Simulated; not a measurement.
**Two runs on ZrO2**

System: ZrO2 (Immm, 3 atoms in the cell).
Method of run A: DFT PBEsol, scalar-relativistic, plane waves, PAW, no spin polarisation.

The structure derives from an entry of the Crystallography Open Database. Text and figures count atoms from 1; the logs count them from 0 in places.

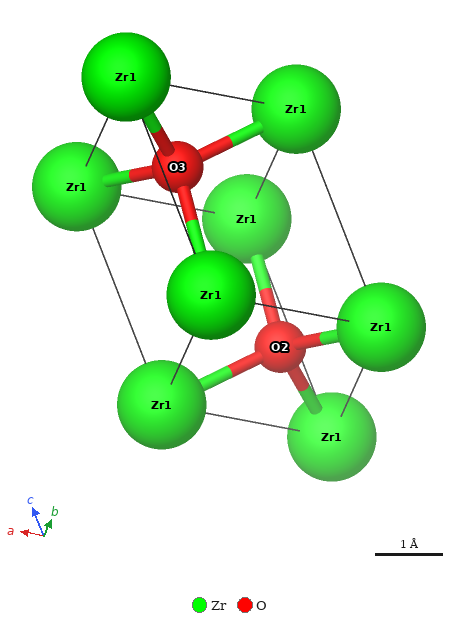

Figure 1. The structure (ball-and-stick view of the cell of the calculation, seen at an oblique angle; atoms are numbered from 1 in the order of the input).

### The input, run A
```yaml
crystal:
  lattice:
    - [0.0, 2.50965, 2.50965]
    - [2.535, -0.02535, 2.535]
    - [2.535, 2.535, -0.02535]
  atoms:
    - { symbol: Zr, position: [0.0, 0.0, 0.0] }
    - { symbol: O, position: [0.25, 0.25, 0.25] }
    - { symbol: O, position: [0.75, 0.75, 0.75] }
basis:
  ecutwfc: 420
kpoints:
  mp_grid: { grid: [8, 8, 8] }
hamiltonian:
  xc: pbesol
scf:
  occupations: { method: gaussian, width: 0.05 }
output:
  forces: true
  stress: true
  eigenvalues: true
```

Hardware: 1 thread of an Arm (aarch64) CPU, shared host.

### Output, shortened to warnings, some set-up lines, iterations and results (run A)
```
Basis set: ecut = 420 eV, 619 PW (Γ), exchange–correlation on 48×48×48 points (8 copies of the dense FFT grid, shifted against one another)
Symmetry: 8 space group operations
k-points: 95 of 512
Initial density: superposition of atomic densities (neutral atoms: chi_scale 0, normalization atom), corrected by the library's trained network
[...]
SCF iter   1: F=—  HF=-5255.642472 eV  |F-HF|=—  |Δ(HF+E_count)|=         —  Δρ=1.66e-2  dr2=7.16e-2  ethr=1.77e-3  ⟨swp⟩=5.7  Hψ=7068  notcnv=0
SCF iter   2: F=—  HF=-5255.633856 eV  |F-HF|=—  |Δ(HF+E_count)|=   8.62e-3  Δρ=1.13e-2  dr2=3.63e-2  ethr=2.98e-4  ⟨swp⟩=2.0  Hψ=3373  notcnv=0
SCF iter   3: F=—  HF=-5255.624390 eV  |F-HF|=—  |Δ(HF+E_count)|=   9.47e-3  Δρ=1.39e-3  dr2=4.07e-4  ethr=1.51e-4  ⟨swp⟩=2.0  Hψ=2487  notcnv=0
SCF iter   4: F=—  HF=-5255.624342 eV  |F-HF|=—  |Δ(HF+E_count)|=   4.73e-5  Δρ=3.73e-4  dr2=1.52e-5  ethr=1.70e-6  ⟨swp⟩=2.0  Hψ=2526  notcnv=0
SCF iter   5: F=—  HF=-5255.624290 eV  |F-HF|=—  |Δ(HF+E_count)|=   5.20e-5  Δρ=4.12e-5  dr2=4.56e-7  ethr=6.34e-8  ⟨swp⟩=2.6  Hψ=2580  notcnv=0
SCF iter   6: F=-5255.624290 eV  HF=-5255.624290 eV  |F-HF|=3.47e-9  |Δ(HF+E_count)|=   5.87e-8  Δρ=5.90e-6  dr2=3.92e-9  ethr=4.17e-10  ⟨swp⟩=5.5  Hψ=6829  notcnv=0
SCF 1 converged in 6 iterations: F = -5255.624290 eV  dr2 = 3.92e-9
SCF converged after 6 iterations
Free energy (F): -5255.624290 eV
Harris-Foulkes:  -5255.624290 eV  (|F-HF|=3.47e-9)
Internal energy: -5255.624290 eV  (E = F + TS)
E sigma→0 (E₀):  -5255.624290 eV
Fermi energy:    13.868617 eV
--- Per-component energies (eV) ---
  E_band       = -58.828477
  E_kinetic    = 686.927665
  E_local      = -1129.222289  (includes V_loc(G=0)·N_el)
  E_nonlocal   = 173.423064
  E_hartree    = 371.054562
  E_xc         = -308.895296
  E_vxc        = -380.943738  (∫ρ·V_xc dr)
  E_paw        = -3203.453495  (= ΣΔE_a)
  E_vpaw       = -151.126937  (= ΣTr[D̂ρ^β])
  E_aug_tail   = 0.005015  (compensation charges beyond the density's cutoff)
  E_ewald      = -1845.699813
  E_core_change = 0.236296  (= ΣΔE_core)
  E_smearing   = -0.000000  (= −TS)
  E_closure    = -0.000000  (closes the sum)
  Σ components = -5255.624290   (vs F -5255.624290, Δ=0.00e0)
--- Forces (eV/Å), atoms counted from 1 ---
  atom   1  Zr     0.00000000    -0.00000000    -0.00000000
  atom   2  O      0.14051896    -0.00000000     0.00000000
  atom   3  O     -0.14051896     0.00000000    -0.00000000
  max |Σ_I F_I| component: 1.58e-30 eV/Å
--- Stress (GPa, compression-positive) ---
       -0.783780       0.000000      -0.000000
        0.000000      -0.765284       1.852606
       -0.000000       1.852606      -0.765284
  P = ⅓ Tr σ = -0.7714 GPa (-7.714 kbar)
```

The input of run B differs as follows (lines with − go, lines with + come):
```diff
-    - [0.0, 2.50965, 2.50965]
-    - [2.535, -0.02535, 2.535]
-    - [2.535, 2.535, -0.02535]
+    - [0.0, 2.55084375, 2.55084375]
+    - [2.535, 0.01584375, 2.535]
+    - [2.535, 2.535, 0.01584375]
```

How does run B compare with run A?

With the same functional and potentials, run B lies 0.7 meV per atom lower. The largest force goes from 0.141 to 0.088 eV/Å. The number of SCF iterations is the same.

### Output, shortened to warnings, some set-up lines, iterations and results (run B)
```
Basis set: ecut = 420 eV, 619 PW (Γ), exchange–correlation on 50×48×48 points (8 copies of the dense FFT grid, shifted against one another)
Symmetry: 8 space group operations
k-points: 95 of 512
Initial density: superposition of atomic densities (neutral atoms: chi_scale 0, normalization atom), corrected by the library's trained network
[...]
SCF iter   1: F=—  HF=-5255.644696 eV  |F-HF|=—  |Δ(HF+E_count)|=         —  Δρ=1.65e-2  dr2=7.14e-2  ethr=1.77e-3  ⟨swp⟩=5.7  Hψ=7111  notcnv=0
SCF iter   2: F=—  HF=-5255.636046 eV  |F-HF|=—  |Δ(HF+E_count)|=   8.65e-3  Δρ=1.13e-2  dr2=3.62e-2  ethr=2.98e-4  ⟨swp⟩=2.0  Hψ=3372  notcnv=0
SCF iter   3: F=—  HF=-5255.626597 eV  |F-HF|=—  |Δ(HF+E_count)|=   9.45e-3  Δρ=1.39e-3  dr2=4.11e-4  ethr=1.51e-4  ⟨swp⟩=2.0  Hψ=2486  notcnv=0
SCF iter   4: F=—  HF=-5255.626552 eV  |F-HF|=—  |Δ(HF+E_count)|=   4.50e-5  Δρ=3.71e-4  dr2=1.53e-5  ethr=1.71e-6  ⟨swp⟩=2.0  Hψ=2539  notcnv=0
SCF iter   5: F=—  HF=-5255.626537 eV  |F-HF|=—  |Δ(HF+E_count)|=   1.52e-5  Δρ=4.69e-5  dr2=6.63e-7  ethr=6.38e-8  ⟨swp⟩=2.7  Hψ=2662  notcnv=0
SCF iter   6: F=-5255.626537 eV  HF=-5255.626537 eV  |F-HF|=2.62e-9  |Δ(HF+E_count)|=   1.27e-7  Δρ=6.08e-6  dr2=5.06e-9  ethr=4.17e-10  ⟨swp⟩=5.7  Hψ=6817  notcnv=0
SCF 1 converged in 6 iterations: F = -5255.626537 eV  dr2 = 5.06e-9
SCF converged after 6 iterations
Free energy (F): -5255.626537 eV
Harris-Foulkes:  -5255.626537 eV  (|F-HF|=2.62e-9)
Internal energy: -5255.626537 eV  (E = F + TS)
E sigma→0 (E₀):  -5255.626537 eV
Fermi energy:    13.868123 eV
--- Per-component energies (eV) ---
  E_band       = -58.842000
  E_kinetic    = 686.906142
  E_local      = -1129.132145  (includes V_loc(G=0)·N_el)
  E_nonlocal   = 173.421227
  E_hartree    = 371.010132
  E_xc         = -308.890787
  E_vxc        = -380.937821  (∫ρ·V_xc dr)
  E_paw        = -3203.451239  (= ΣΔE_a)
  E_vpaw       = -151.124539  (= ΣTr[D̂ρ^β])
  E_aug_tail   = 0.005023  (compensation charges beyond the density's cutoff)
  E_ewald      = -1845.731186
  E_core_change = 0.236296  (= ΣΔE_core)
  E_smearing   = -0.000000  (= −TS)
  E_closure    = -0.000000  (closes the sum)
  Σ components = -5255.626537   (vs F -5255.626537, Δ=0.00e0)
--- Forces (eV/Å), atoms counted from 1 ---
  atom   1  Zr     0.00000000    -0.00000000    -0.00000000
  atom   2  O     -0.08774052    -0.00000000    -0.00000000
  atom   3  O      0.08774052     0.00000000     0.00000000
  max |Σ_I F_I| component: 1.73e-18 eV/Å
--- Stress (GPa, compression-positive) ---
       -0.847586       0.000000      -0.000000
        0.000000      -0.839813      -1.155731
       -0.000000      -1.155731      -0.839813
  P = ⅓ Tr σ = -0.8424 GPa (-8.424 kbar)
```

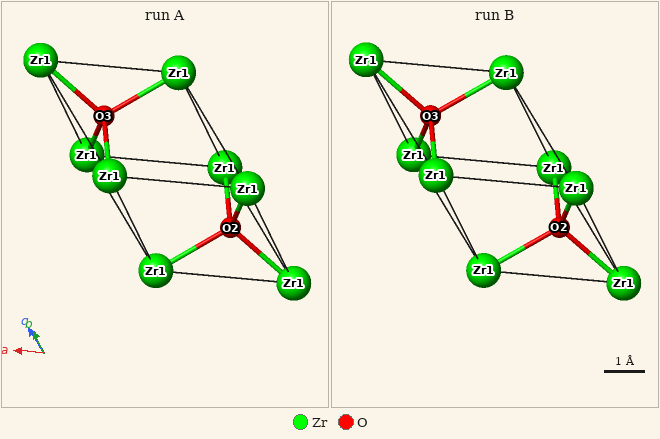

Figure 2. The two input geometries at one scale (ball-and-stick view of the cell of the calculation, seen at an oblique angle). The atoms keep their places relative to the cell (all moves are under 0.005 Å). The drawn cell changes at constant volume: a 3.549 → 3.607 Å (+1.6 %), b = c stay at 3.585 Å, α 60.7° → 59.6°, β 60.3° → 59.8°, γ 60.3° → 59.8°. Among the contacts that change: Zr1–O2 2.210 → 2.186 Å.

### The two runs side by side

```tsv
quantity	run A	run B
outcome	converged	converged
free energy per atom (eV)	−1751.8748	−1751.8755
gap on the mesh (eV)	3.32	3.32
pressure (GPa)	−0.77	−0.84
largest force (eV/Å)	0.141	0.088
SCF iterations	6	6
irreducible k-points	95	95
plane waves at Γ	619	619
wall time (shared host)	2.5 s	2.6 s
```
